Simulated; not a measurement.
Here is a crystal structure:

```
Ti Al
1.0
     2.79464    0.00000    0.00000
     0.00000    2.79464    0.00000
    -0.24247    0.00000    4.04114
Ti Al
1 1
Direct
  0.50000 0.50000 0.50000
  0.00000 0.00000 0.00000
```

Question: What crystal do these data define?

Answer: Its composition is TiAl. Space group: P2/m (No. 10). Lattice: primitive monoclinic. Content of the cell: 1 Ti, 1 Al (Z = 1). The Ti atoms are each bonded to eight Al and four Ti in a cuboctahedral arrangement (2.77 to 2.89 Å to Al, 2.79 Å to Ti). Al bonds to eight Ti and four Al in a cuboctahedral arrangement (2.77 to 2.89 Å to Ti, 2.79 Å to Al). The bonds build a three-dimensional framework.

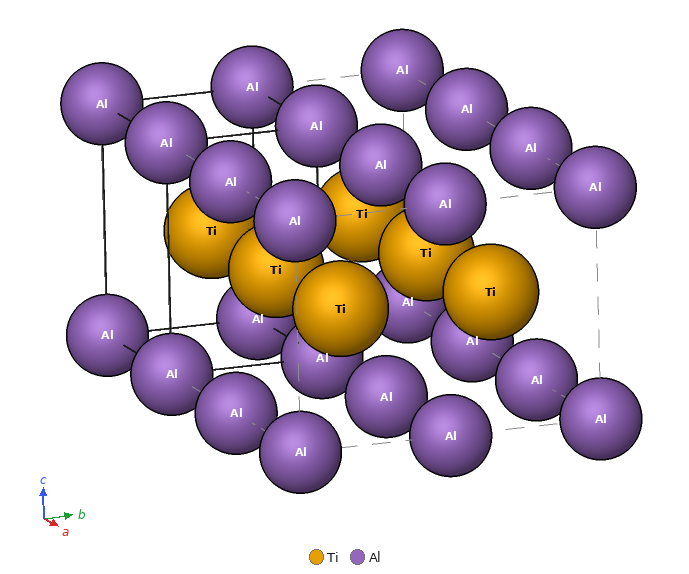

View slightly off an axis, drawn as a spheres-only model. The conventional unit cell (solid box) is repeated to 3×2×1 cells. Colours: titanium orange, aluminium purple.

Its origin is a structure listed in the Materials Project. Later steps of the study changed the cell or its atoms. It went into a calculation with the program.

Timing: the PBEsol single point behind this (2 atoms in its input) took 36 s of wall time on one thread of Intel Xeon Platinum 8259CL (Skylake/Cascade Lake), with a peak memory of 0.75 GiB. The host was shared, and the program was a development build.
